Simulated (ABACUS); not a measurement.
## Run report: MgO, geometry relaxation (part 2 of 2)

MgO (Fm-3m, 2 atoms in the cell); Kohn-Sham DFT of a periodic cell, rSCAN, SG15 ONCV 1.2 PBE, no spin polarisation (ABACUS 3.10.1); cutoff 1319.75 eV, 7×7×7 k-mesh, fermi-dirac of 0.05 eV. The structure derives from a Materials Project entry.

Geometry of the input (Å; fractional positions):
```
0.0000  2.0970  2.0970
2.0970  0.0000  2.0970
2.0970  2.0970  0.0000
Mg 0.0000  0.0000  0.0000
O  0.5000  0.5000  0.5000
```

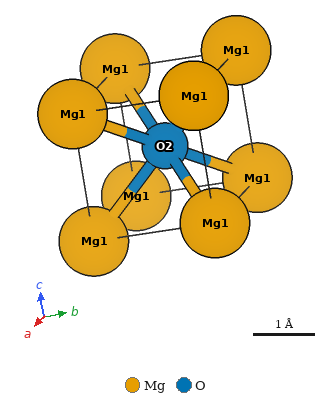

Figure 1. The geometry at step 1 of the log (ball-and-stick view of the cell of the calculation, seen slightly off an axis; atoms are numbered from 1 in the order of the input).

**Log, continued**
```
----------------------------------------------------------
     Energy           Rydberg                 eV
----------------------------------------------------------
 E_KohnSham     -140.9296447783      -1917.4461861013
 E_Harris       -140.5010514418      -1911.6148746002
 E_Fermi        0.7330957819         9.9742798139
----------------------------------------------------------

 PW ALGORITHM --------------- ION=   1  ELEC=   2--------------------------------

 Density error is 0.101885286954
                          Error Threshold = 0.00227183904612
----------------------------------------------------------
     Energy           Rydberg                 eV
----------------------------------------------------------
 E_KohnSham     -141.0153753063      -1918.6126097738
 E_Harris       -142.0703978493      -1932.9669278768
 E_Fermi        0.8371931830         11.3905976160
----------------------------------------------------------

 PW ALGORITHM --------------- ION=   1  ELEC=   3--------------------------------

 Density error is 0.00368548115669
                          Error Threshold = 0.000636783043463
----------------------------------------------------------
     Energy           Rydberg                 eV
----------------------------------------------------------
 E_KohnSham     -141.0425902196      -1918.9828876650
 E_Harris       -141.0309569455      -1918.8246088508
 E_Fermi        0.8235819806         11.2054077066
----------------------------------------------------------

 PW ALGORITHM --------------- ION=   1  ELEC=   4--------------------------------

 Density error is 0.000810472362063
                          Error Threshold = 2.30342572293e-05
----------------------------------------------------------
     Energy           Rydberg                 eV
----------------------------------------------------------
 E_KohnSham     -141.0436834135      -1918.9977613318
 E_Harris       -141.0710252713      -1919.3697663910
 E_Fermi        0.8182869375         11.1333649487
----------------------------------------------------------

 PW ALGORITHM --------------- ION=   1  ELEC=   5--------------------------------

 Density error is 1.87392808354e-05
                          Error Threshold = 5.06545226289e-06
----------------------------------------------------------
     Energy           Rydberg                 eV
----------------------------------------------------------
 E_KohnSham     -141.0438931643      -1919.0006151376
 E_Harris       -141.0331183062      -1918.8540156723
 E_Fermi        0.8191007557         11.1444375135
----------------------------------------------------------

 PW ALGORITHM --------------- ION=   1  ELEC=   6--------------------------------

 Density error is 8.36250819792e-07
                          Error Threshold = 1.17120505221e-07
----------------------------------------------------------
     Energy           Rydberg                 eV
----------------------------------------------------------
 E_KohnSham     -141.0438994350      -1919.0007004553
 E_Harris       -141.0456448480      -1919.0244480165
 E_Fermi        0.8193375084         11.1476587000
----------------------------------------------------------

 PW ALGORITHM --------------- ION=   1  ELEC=   7--------------------------------

 Density error is 8.1592508009e-08
                          Error Threshold = 5.2265676237e-09
----------------------------------------------------------
     Energy           Rydberg                 eV
----------------------------------------------------------
 E_KohnSham     -141.0438995294      -1919.0007017393
 E_Harris       -141.0443175476      -1919.0063891683
 E_Fermi        0.8193549871         11.1478965092
----------------------------------------------------------

 PW ALGORITHM --------------- ION=   1  ELEC=   8--------------------------------

 Density error is 3.01883868138e-09
                          Error Threshold = 5.09953175056e-10
----------------------------------------------------------
     Energy           Rydberg                 eV
----------------------------------------------------------
 E_KohnSham     -141.0438995415      -1919.0007019040
 E_KS(sigma->0) -141.0438995415      -1919.0007019040
 E_Harris       -141.0439679907      -1919.0016332030
 E_band         -22.1396404035       -301.2252611582
 E_one_elec     -56.0725427066       -762.9060821588
 E_Hartree      31.5693640254        429.5232329814
 E_xc           -21.4604437789       -291.9843170022
 E_Ewald        -95.0802770813       -1293.6335357244
 E_entropy(-TS) 0.0000000000         0.0000000000
 E_descf        0.0000000000         0.0000000000
 E_exx          0.0000000000         0.0000000000
 E_Fermi        0.8193584667         11.1479438518
----------------------------------------------------------

 charge density convergence is achieved
 final etot is -1919.0007019 eV
 EFERMI = 11.147943852 eV

 STATE ENERGY(eV) AND OCCUPATIONS    NSPIN == 1
 1/5 kpoint (Cartesian) = 0.0000 0.0000 0.0000 (1989 pws)
       1       -66.6653     0.00583090
       2       -31.5331     0.00583090
       3       -31.5331     0.00583090
       4       -31.5331     0.00583090
       5       -9.89223     0.00583090
       6        8.46633     0.00583090
       7        8.46633     0.00583090
       8        8.46633     0.00583090
       9        14.0766    2.12661e-28
      10        25.3868        0.00000
      11        25.3868        0.00000
      12        25.3868        0.00000

 2/5 kpoint (Cartesian) = 0.034028 0.034028 0.034028 (2016 pws)
       1       -66.6639      0.0466472
       2       -31.5500      0.0466472
       3       -31.5347      0.0466472
       4       -31.5347      0.0466472
       5       -9.67832      0.0466472
       6        7.29767      0.0466472
       7        8.32806      0.0466472
       8        8.32806      0.0466472
       9        15.2182    2.06467e-37
      10        23.4173        0.00000
      11        25.8833        0.00000
      12        25.8833        0.00000

 3/5 kpoint (Cartesian) = 0.068057 0.068057 0.068057 (2012 pws)
       1       -66.6602      0.0466472
       2       -31.5876      0.0466472
       3       -31.5382      0.0466472
       4       -31.5382      0.0466472
       5       -9.15647      0.0466472
       6        5.34064      0.0466472
       7        8.03372      0.0466472
       8        8.03372      0.0466472
       9        16.8309    2.02806e-51
      10        22.0261        0.00000
      11        26.4710        0.00000
      12        26.4710        0.00000

 4/5 kpoint (Cartesian) = 0.10209 0.10209 0.10209 (2015 pws)
       1       -66.6573      0.0466472
       2       -31.6174      0.0466472
       3       -31.5411      0.0466472
       4       -31.5411      0.0466472
       5       -8.68484      0.0466472
       6        4.01291      0.0466472
       7        7.81189      0.0466472
       8        7.81189      0.0466472
       9        17.3455    6.88216e-56
      10        22.2709        0.00000
      11        26.2986        0.00000
      12        26.2986        0.00000

 5/5 kpoint (Cartesian) = 0.0000 0.0000 0.068057 (2017 pws)
       1       -66.6633      0.0349854
       2       -31.5487      0.0349854
       3       -31.5385      0.0349854
       4       -31.5385      0.0349854
       5       -9.61280      0.0349854
       6        7.21173      0.0349854
       7        8.16688      0.0349854
       8        8.16688      0.0349854
       9        15.5968    7.97084e-41
      10        22.7462        0.00000
      11        26.1581        0.00000
      12        26.1581        0.00000

------------------------------------------------------------------------------------------
 TOTAL-FORCE (eV/Angstrom)
------------------------------------------------------------------------------------------
                       Mg1         0.0000000000         0.0000000000         0.0000000000
                        O1         0.0000000000         0.0000000000         0.0000000000
------------------------------------------------------------------------------------------

----------------------------------------------------------------
 TOTAL-STRESS (KBAR)
----------------------------------------------------------------
         0.0274786974         0.0000000000         0.0000000000
        -0.0000000000         0.0274786974        -0.0000000000
         0.0000000000         0.0000000000         0.0274786974
----------------------------------------------------------------
 TOTAL-PRESSURE: 0.027479 KBAR

 --------------------------------------------
 !FINAL_ETOT_IS -1919.0007019040017440 eV
 --------------------------------------------
```

**File opt.log**
```
      Step          Energy          fmax
BFGS:    0    -1919.000548        0.029590
BFGS:    1    -1919.000608        0.023294
BFGS:    2    -1919.000702        0.000159
```

**Standard output**
```
ABACUS v3.10.1

               Atomic-orbital Based Ab-initio Computation at UStc

 dft_functional readin is: MGGA_X_RSCAN+MGGA_C_RSCAN
 dft_functional in pseudopot file is: PBE
 Please make sure this is what you need
 dft_functional readin is: MGGA_X_RSCAN+MGGA_C_RSCAN
 dft_functional in pseudopot file is: PBE
 Please make sure this is what you need

%%%%%%%%%%%%%%%%%%%%%%%%%%%%%%%%%%%%%%%%%%%%%%%%%%%%%%%%%%%%%%%%%%%%%%%%%%%%%%%%%%%%%%%%%%%%%%%%%%%%%%%%%
 Warning: the number of valence electrons in pseudopotential > 2 for Mg: [Ne] 3s2
 Pseudopotentials with additional electrons can yield (more) accurate outcomes, but may be less efficient.
 If you're confident that your chosen pseudopotential is appropriate, you can safely ignore this warning.
%%%%%%%%%%%%%%%%%%%%%%%%%%%%%%%%%%%%%%%%%%%%%%%%%%%%%%%%%%%%%%%%%%%%%%%%%%%%%%%%%%%%%%%%%%%%%%%%%%%%%%%%%

 UNIFORM GRID DIM        : 36 * 36 * 36
 UNIFORM GRID DIM(BIG)   : 36 * 36 * 36
func,idMGGA_X_RSCAN 493
func,idMGGA_C_RSCAN 494
 ---------------------------------------------------------
 Self-consistent calculations for electrons
 ---------------------------------------------------------
 SPIN    KPOINTS         PROCESSORS  THREADS
 1       20              4           4
 ---------------------------------------------------------
 Use plane wave basis
 ---------------------------------------------------------
 ELEMENT NATOM       XC
 Mg      1
 O       1
 ---------------------------------------------------------
 Initial plane wave basis and FFT box
 ---------------------------------------------------------
 -------------------------------------------
 SELF-CONSISTENT :
 -------------------------------------------
 START CHARGE      : atomic
 ITER       ETOT/eV          EDIFF/eV         DRHO         DKIN
 DA1     -1.91744619e+03   0.00000000e+00   3.6349e-01   6.3938e-01
 DA2     -1.91861261e+03  -1.16642367e+00   1.0189e-01   3.7006e-01
 DA3     -1.91898289e+03  -3.70277891e-01   3.6855e-03   5.1608e-02
 DA4     -1.91899776e+03  -1.48736668e-02   8.1047e-04   1.5730e-02
 DA5     -1.91900062e+03  -2.85380578e-03   1.8739e-05   3.0009e-03
 DA6     -1.91900070e+03  -8.53177415e-05   8.3625e-07   7.9943e-04
 DA7     -1.91900070e+03  -1.28394954e-06   8.1593e-08   2.1836e-04
 DA8     -1.91900070e+03  -1.64738032e-07   3.0188e-09   1.2949e-04
----------------------------------------------------------------
 TOTAL-STRESS (KBAR)
----------------------------------------------------------------
         0.0274786974         0.0000000000         0.0000000000
        -0.0000000000         0.0274786974        -0.0000000000
         0.0000000000         0.0000000000         0.0274786974
----------------------------------------------------------------
 TOTAL-PRESSURE: 0.027479 KBAR
```

**Trajectory as extended XYZ (Å, eV, eV/Å), 3 frames, from step=0 to step=2**
```
2
Lattice="0.0000 2.0970 2.0970 2.0970 0.0000 2.0970 2.0970 2.0970 0.0000" Properties=species:S:1:pos:R:3:forces:R:3 step=0 energy=-1919.00055 pressure_GPa=0.51
Mg    0.0000    0.0000    0.0000    0.0000   0.0000   0.0000
O     2.0970    2.0970    2.0970    0.0000   0.0000   0.0000
2
Lattice="0.0000 2.0974 2.0974 2.0974 0.0000 2.0974 2.0974 2.0974 0.0000" Properties=species:S:1:pos:R:3:forces:R:3 step=1 energy=-1919.00061 pressure_GPa=0.40
Mg    0.0000    0.0000    0.0000    0.0000   0.0000   0.0000
O     2.0974    2.0974    2.0974    0.0000   0.0000   0.0000
2
Lattice="-0.0000 2.0991 2.0991 2.0991 -0.0000 2.0991 2.0991 2.0991 0.0000" Properties=species:S:1:pos:R:3:forces:R:3 step=2 energy=-1919.00070 pressure_GPa=0.00
Mg    0.0000    0.0000    0.0000    0.0000   0.0000   0.0000
O     2.0991    2.0991    2.0991    0.0000   0.0000   0.0000
```

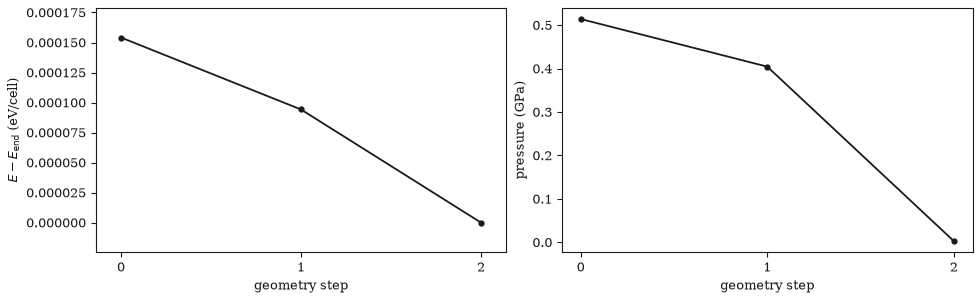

Figure 2. Progress of the relaxation, step by step (steps are counted from 0). After 2 geometry steps the energy has fallen by 0.2 meV per cell of the calculation. All forces vanish by symmetry, so only the cell relaxes. The pressure goes from 0.51 to 0.00 GPa. No atom moves by more than 0.005 Å relative to the cell. The volume changes by +0.3 %, with a = b = c 4.194 → 4.198 Å (+0.1 %). The space group stays Fm-3m (No. 225).

**Results in brief**

| quantity | value |
| --- | --- |
| outcome | converged |
| space group (tolerance 0.01 Å) | Fm-3m (225) |
| electrons treated | 16 |
| free energy | −1919.0007 eV |
| Fermi energy | 11.148 eV |
| gap on the k-point mesh | 5.61 eV |
| pressure | 0.00 GPa |
| final volume | 18.50 Å³ |
| largest force (length of the vector) at the end | under 0.001 eV/Å |
| final cell | a = 2.969 Å, b = 2.969 Å, c = 2.969 Å, α = 60.00°, β = 60.00°, γ = 60.00° |

Hardware: 4 MPI ranks of Intel Xeon Platinum 8375C (Ice Lake). The host was shared with other jobs.
